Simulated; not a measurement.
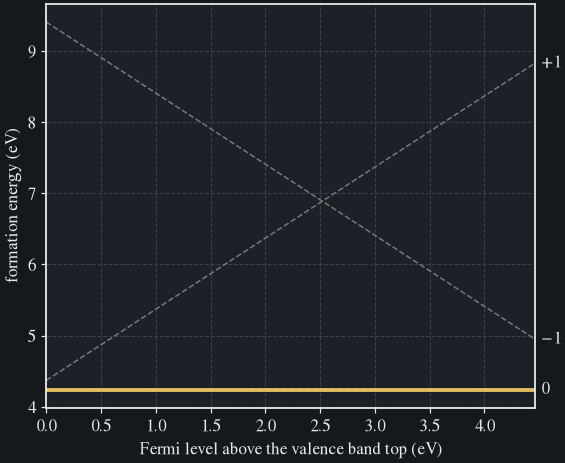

Method: charge states of a point defect in a periodic supercell, each relaxed, energies over the elements' standard states with the Fermi level at the host's valence band top, point-charge and potential alignment terms added, no band filling term, levels over that top; plane waves with PAW datasets; energies extrapolated to zero smearing. Level: PBE, allowed.

host atoms in supercell 32; wave cutoff 420 eV; k mesh 2×2×2; occupations Gaussian; smearing width 0.01 eV; k shift (0.5, 0.5, 0.5) (mesh steps); start displacement 0.05 Å; defect kind substitution; removed element Mg; added element Cd; defect place (0, 0, 0) (fraction of the host cell vector); host gap 4.462 eV; static dielectric xx yy zz (11.19, 11.19, 11.19).

Starting cell:
```yaml
crystal:
  lattice:
    - [0.00000, 2.12680, 2.12680]
    - [2.12680, 0.00000, 2.12680]
    - [2.12680, 2.12680, 0.00000]
  atoms:
    - { symbol: Mg, position: [0.00000, 0.00000, 0.00000] }
    - { symbol: O, position: [0.50000, 0.50000, 0.50000] }
```

Caption: Formation energy of each charge state against the Fermi level for substitution (removed Mg, added Cd) in MgO. The thick line follows the lowest charge state; the axis spans the host's computed gap.

Of the charges run, 0 is the lowest at every Fermi level in the gap, so no transition level between them lies inside it. Of the charges run, the lowest is 0 at the valence band top, 0 at mid-gap and 0 at the conduction band bottom, 4.46 eV higher. With the Fermi level at mid-gap the formation energy is 4.2 eV against the elements' standard states.

Note: a crossing between the sampled k points may be missed; bands overlap; charged cell in a neutralising background; coarse k mesh; fractional moment from partly filled bands; narrow smearing for a metal; potential alignment in doubt; random start near the defect, other minima possible; small supercell; starting moments lost.

Wall time of the runs with 32 atoms in the input: PBE single point, 2.4 s on 4 threads of Arm Neoverse V1; PBE relaxation (3 runs), 62 s to 2.5 min each on 4 threads of Intel Xeon at 2.5 GHz (Skylake/Cascade Lake). Launch command of the longest: `dft run input.yaml --threads 4 --pin off --max-ram 10240MiB --backend cpu --events-out ev --progress --plain --runs-dir out`. This isn't a like-for-like benchmark. The machines were shared, so the times are rough. The program was a development build.
